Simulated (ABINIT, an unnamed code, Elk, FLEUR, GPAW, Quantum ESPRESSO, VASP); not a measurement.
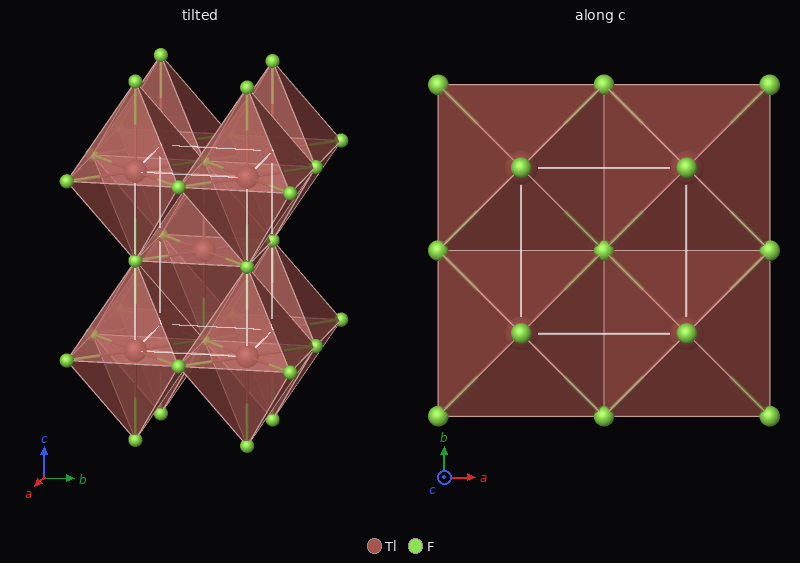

TlF, space group I4/mmm (No. 139), a = 3.804 Å, b = 3.804 Å, c = 6.120 Å, α = 90.00°, β = 90.00°, γ = 90.00°. Structure drawing (polyhedral), viewed slightly off an axis and along the c axis. Atoms at the boundary of the conventional unit cell (the box) are drawn once for each face, edge or corner they touch. Some neighbours outside the box are added. The cell is a structure as deposited in the Crystallography Open Database.

One fixed geometry in seven programs or potential sets. Alike in all runs: functional PBE; k mesh 10 × 10 × 10 on the run's cell of 2 atoms; occupations fermi-dirac, width 0.05 eV; no spin polarisation; no spin-orbit coupling. A dash marks a pressure that wasn't computed or isn't reliable.

| program | gap (eV) | pressure (GPa) |
| --- | --- | --- |
| ABINIT (JTH PAW PBE v2.0) | 2.05 | 2.3 |
| Quantum ESPRESSO (SSSP 1.3 efficiency) | 2.05 | 2.2 |
| Elk (all-electron) | 2.05 | - |
| GPAW (PAW data 1.2.1) | 1.98 | 1.7 |
| unnamed-code LAPW (all-electron) | 2.04 | 2.5 |
| VASP (PBE potentials, release 64 Tl_d, F) | ? | ? |
| FLEUR (all-electron) | 2.04 | - |

Question: What does VASP (PBE potentials, release 64 Tl_d, F) give?

Answer: A gap of 2.04 eV and a pressure of 2.3 GPa. The other rows span 1.98 to 2.05 eV and 1.7 to 2.5 GPa.

Question: Is this cell larger or smaller than the equilibrium cell of this functional?

Answer: Smaller: all pressures given are positive (1.7 to 2.5 GPa), so its volume would grow.

Gaps are the least found on the k-mesh, which can miss the band edges. Plane-wave pressures hold the error of each finite cutoff.

Caveat: spin-orbit coupling is left out, which shifts the gaps of compounds of heavy elements.

How long it took:

|  | ABINIT | Quantum ESPRESSO | Elk | GPAW | unnamed code | VASP | FLEUR |
| --- | --- | --- | --- | --- | --- | --- | --- |
| wall time | - | - | - | - | 26 s | - | - |
| run on | 1 thread | 1 thread | 4 threads | 1 thread | 1 thread | 1 core | 1 thread |
| processor | Arm Neoverse V2 | Arm Neoverse V1 | Arm Neoverse V1 | Arm Neoverse V1 | Intel Xeon Platinum 8259CL (Skylake/Cascade Lake) | AMD EPYC 9R45 (Zen 5) | Arm Neoverse V1 |
| launch command | `abinit run.abi > log 2>&1` | several commands | `OMP_NUM_THREADS=4 elk` | `OMP_NUM_THREADS=1 python run.py` | `dft run input.yaml --threads 1 --pin off --max-ram 3072MiB --backend cpu --events-out ev --progress --plain --runs-dir out` | `mpirun -np 1 vasp_std > vasp.out` | `inpgen -f crystal.txt -profile fastHighL; fleur_MPI` |

Each run was timed once on a host shared with other jobs, which can slow it. A run may also have computed things that aren't shown. The unnamed code was a development build. The version of Quantum ESPRESSO was 7.5.
